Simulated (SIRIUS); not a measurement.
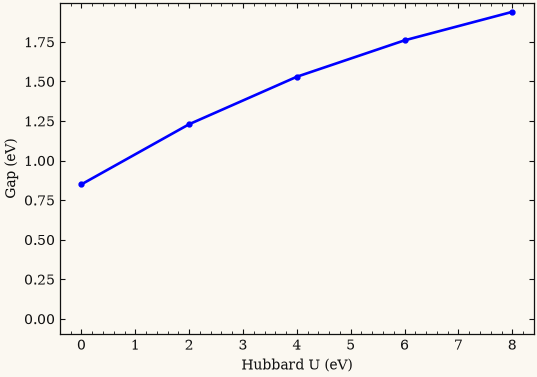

Band gap on the k mesh against U.

System: zincblende CuI, space group F-43m, 2 atoms in the primitive cell; cubic a = 6.063 Å. A Hubbard U on Cu d is varied. Level of theory: LDA, PseudoDojo 0.4.1 PBE standard (scalar relativistic), no spin polarisation, no spin-orbit coupling, 8×8×8 k mesh, 1254 eV cutoff, Fermi-Dirac smearing of 0.05 eV; code SIRIUS 7.12.0.

Q: What does U do to the gap?

A: The gap goes from 0.85 eV at U = 0 eV to 1.94 eV at U = 8 eV. For each eV of U it grows by 0.19 eV at first and by 0.09 eV at the end.

```
U (eV)  gap (eV)
     0      0.85
     2      1.23
     4      1.53
     6      1.76
     8      1.94
```

The potentials were made for another functional. Spin-orbit coupling is left out, which matters for I. LDA, GGA and most meta-GGA functionals understate gaps. The size of a U depends on the program's projectors, so values don't carry over to other programs.

Wall time of the runs with 2 atoms in the input: LDA single point, 55 s; LDA+U single point (4 runs), 66 to 76 s each. They ran on one thread of Intel Xeon 6975P-C (Granite Rapids). Each time covers all that its run computed. The hosts were shared with other jobs, which can slow a run.
